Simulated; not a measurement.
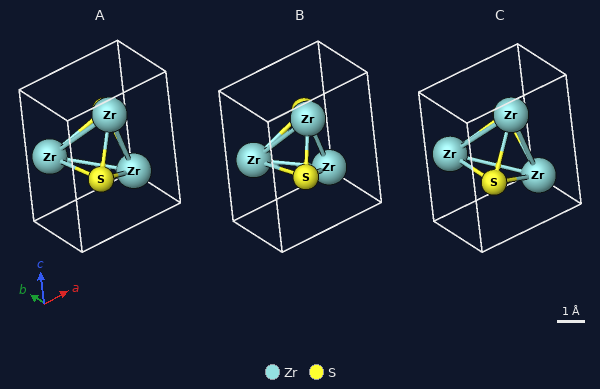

3 geometries from one relaxation of crystalline Zr3S2 (set up in P1), in shuffled order. Style: ball-and-stick. Shown: the cell of the calculation, slightly off an axis.

Case: all atoms moved at random, sigma 0.4 Å for each component, cell strained at random, sigma 0.01; relaxed back.

Computed with DFT PBE, scalar-relativistic, plane waves, PAW. Set-up: plane-wave cutoff 420 eV; k-point mesh 6 × 6 × 6; occupations gaussian; smearing width 0.15 eV; no spin polarisation; cell and atoms relaxed; force threshold 0.01 eV/Å; at most 80 steps.

Put them in the order of the run, from the start to the converged end.

Answer. B, A, C. They are steps 0, 2, 8, at +2497 meV per atom, +279 meV per atom relative to the last. The atom that moves furthest relative to the cell is a Zr atom (0.49 Å along [1 0 −1]). Largest moves by element: Zr 0.49 Å, S 0.46 Å. The volume changes by +0.8 %, with a 4.815 → 4.827 Å (+0.2 %), b 4.769 → 4.827 Å (+1.2 %), c 4.865 → 4.827 Å (−0.8 %), α 73.4° → 73.7°, β 72.6° → 73.7°, γ 74.9° → 73.7°. Some distances before and after: S–Zr 1.787 → 2.609 Å, Zr–Zr 2.576 → 3.390 Å, Zr–Zr 4.109 → 3.318 Å, S–Zr 3.280 → 2.600 Å. New near contacts form, among them: S–Zr (3.13 → 2.60 Å), S–Zr (3.22 → 2.60 Å), S–Zr (3.28 → 2.60 Å). Among the angles between lasting bonds that change: Zr–S–Zr 164.8° → 135.8°, Zr–S–Zr 110.7° → 136.8°, Zr–S–Zr 105.0° → 83.9°. The space group (tolerance 0.01 Å) goes from P1 (No. 1) to R32 (No. 155). After 7 accepted moves (8 points after the start) the energy has fallen by 2497 meV per atom. Largest force component: 21 eV/Å at the start, 0.00023 eV/Å at the end. The pressure goes from 53.03 to −0.03 GPa. At 1 point the geometry stayed and the basis and grid were re-selected for the new cell (energy shift of less than 0.05 meV per atom at most each time). The run took 54 s on 2 threads of AMD EPYC 9R45 96-Core Processor (Zen 5), on a shared host, peak memory 0.61 GiB.
